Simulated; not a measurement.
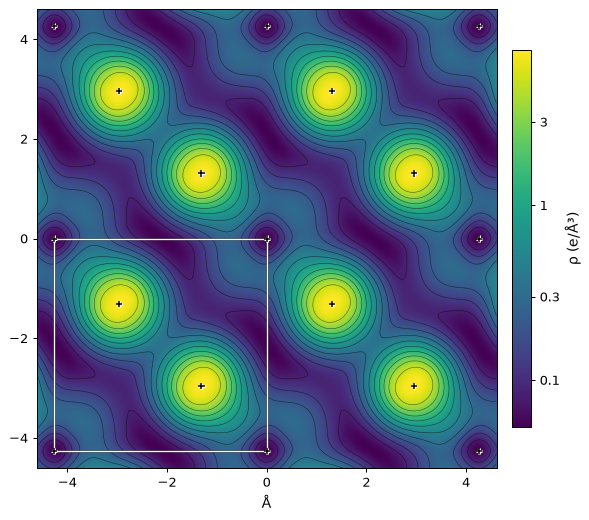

The valence electron density on a plane through atoms (crosses mark nuclei in the plane).

Method: DFT, PBE, PAW with the program's default frozen-core files, scalar-relativistic.

Candidates:
A. SiC, a = 3.01 Å, b = 3.01 Å, c = 4.94 Å, α = 90.00°, β = 90.00°, γ = 120.00°. Space group P6₃mc; not relaxed (largest force 0.9 eV/Å); computed pressure about 20 GPa in this cell.
B. SiO2, a = 4.26 Å, b = 4.26 Å, c = 2.72 Å, α = 90.00°, β = 90.00°, γ = 90.00°. Space group P4₂/mnm; computed pressure about −7 GPa in this cell.
C. CdTe, a = 4.59 Å, b = 4.63 Å, c = 7.60 Å, α = 88.86°, β = 88.43°, γ = 60.86°. Space group P1; a structure from a database of computed crystals, not necessarily the ambient phase; changed on purpose from its base cell (equal xy, yz and zx shear strains of -2 %, PAW files).

> Which system is this?

Candidate B: SiO2 on the (001) plane of the conventional cell, which holds Si and O. Si–O (1.85 Å): ρ at the midpoint is about 0.78 e/Å³.

Timing: 3 timed runs behind this (inputs of 4 to 6 atoms) took 2.4 to 64 s of wall time each, on 1 to 2 threads of Intel Xeon Platinum 8488C (Sapphire Rapids). The hosts were shared with other jobs. The program was a development build.
